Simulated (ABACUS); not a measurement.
# Bi: 7 runs along one coordinate

System: Bi (2 atoms in the cell).
Method: Kohn-Sham DFT of a periodic cell, PBE, PseudoDojo NC SR 0.4.1 PBE standard, no spin polarisation (ABACUS 3.10.1).

The 7 runs differ only in the geometry, by an even scaling of the cell at fixed fractional positions. The structure derives from a Materials Project entry.

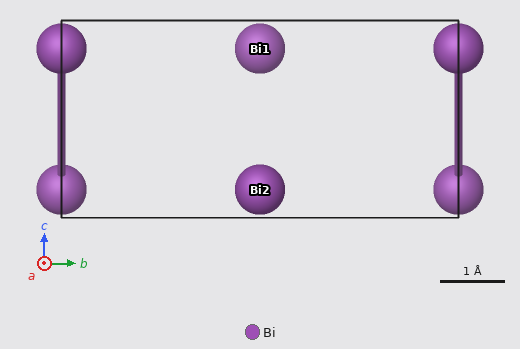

Figure 1. The structure of run 4 (ball-and-stick view of the cell 2 times as large as that of the calculation, set on its symmetry axes, along the a axis; atoms are numbered from 1 in the order of the input).

### Input of run 4
```
INPUT_PARAMETERS
suffix              Bi
calculation         scf
basis_type          pw
pseudo_dir          ./
symmetry            1
dft_functional      pbe
ecutwfc             66
pseudo_rcut         10
nspin               1
nbands              19
ks_solver           dav
smearing_method     fd
smearing_sigma      0.00367493
scf_thr             1e-08
scf_nmax            100
mixing_type         broyden
mixing_beta         0.7
cal_force           1
cal_stress          1
kpar                4
```

### File STRU of run 4
```
ATOMIC_SPECIES
Bi 208.9804 Bi.upf

LATTICE_CONSTANT
1.8897261246

LATTICE_VECTORS
3.4885980000 -3.1325780000 0.0000000000
3.4885980000 3.1325780000 0.0000000000
-1.2602350000 0.0000000000 3.1135500000

ATOMIC_POSITIONS
Direct

Bi
0.0
2
0.7530610000 0.7530610000 0.8573820000 1 1 1
0.2469390000 0.2469390000 0.1426180000 1 1 1
```

### File KPT of run 4
```
K_POINTS
0
Gamma
6 6 9 0 0 0
```

Command:
```bash
OMP_NUM_THREADS=1 mpirun -np 4 abacus > log
```

Lattice vectors (Å) and fractional positions of run 4:
```
   3.488598   -3.132578    0.000000
   3.488598    3.132578    0.000000
  -1.260235    0.000000    3.113550
Bi  0.753061  0.753061  0.857382
Bi  0.246939  0.246939  0.142618
```

Run 6 differs from it as follows:
```diff
-3.4885980000 -3.1325780000 0.0000000000
-3.4885980000 3.1325780000 0.0000000000
--1.2602350000 0.0000000000 3.1135500000
+3.5345058698 -3.1738008589 0.0000000000
+3.5345058698 3.1738008589 0.0000000000
+-1.2768189413 0.0000000000 3.1545224618
```

### Results, with one run withheld

| run | volume per atom (Å³) | free energy per atom, from the lowest run given (meV) | pressure (GPa) |
| --- | --- | --- | --- |
| 1 | 31.984 | 21.76 | 3.50 |
| 2 | 32.665 | 9.49 | 2.20 |
| 3 | 33.345 | 2.43 | 1.05 |
| 4 | 34.026 | 0.00 | 0.02 |
| 5 | 34.706 | 1.72 | −0.90 |
| 6 | 35.387 | ? | ? |
| 7 | 36.067 | 15.86 | −2.46 |

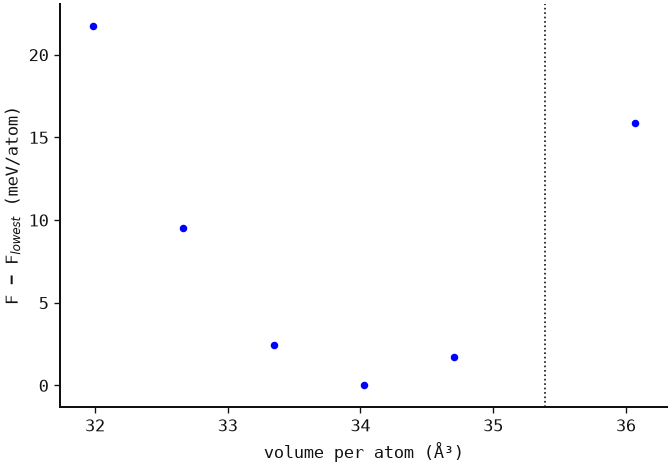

Figure 2. Free energy per atom of the runs given; the dotted line marks run 6.

Estimate the energy of run 6 from the others.

A cubic polynomial in V^(−2/3) (the Birch–Murnaghan form), fitted to the 6 runs given, misses them by under 0.01 meV per atom. With x = V^(−2/3) − 0.09574 Å⁻², it reads F = 0.43977 + 1515.2 x + 1.2873e+06 x² + 4.3865e+06 x³ (meV per atom). At run 6 it gives 7.14 meV per atom, and the run itself gives 7.14. The slope of the fit gives a pressure −dF/dV of −1.68 GPa there, and the run prints −1.72 GPa. The fit has its minimum at 34.071 Å³ per atom, where V d²F/dV² gives 48.4 GPa. Cell shape and fractional positions are held, so this is the stiffness under even scaling; the relaxed bulk modulus wasn't computed.

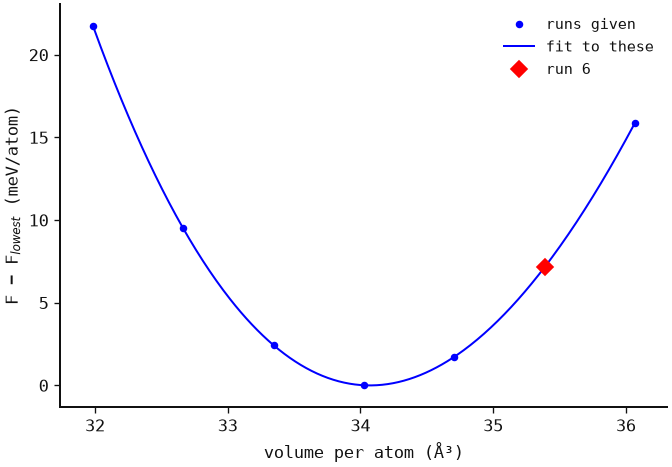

Figure 3. The fit and the withheld run.

### Some lines of the output (run 6)
```
[...]
                          Volume (Bohr^3) = 477.605
                             Volume (A^3) = 70.7736
 E_Fermi        0.7249122175         9.8629367082
 E_Fermi        0.7219244386         9.8222858899
 E_Fermi        0.7214002897         9.8151544784
 E_Fermi        0.7214585450         9.8159470822
 E_Fermi        0.7214761401         9.8161864770
 E_KS(sigma->0) -328.1979261659      -4465.3618676394
 E_Fermi        0.7214859721         9.8163202473
 final etot is -4465.3661498 eV
 EFERMI = 9.8163202473 eV
 TOTAL-PRESSURE: -17.233806 KBAR
 !FINAL_ETOT_IS -4465.3661498237743217 eV
```

Notes: Spin–orbit coupling is left out, which matters for Bi.

Cost: 7 timed runs behind this (PBE equation of state; inputs of 2 atoms) took 11 s of wall time each, on 4 MPI ranks of AMD EPYC 9R45 (Zen 5). The hosts were shared, so the times are rough.
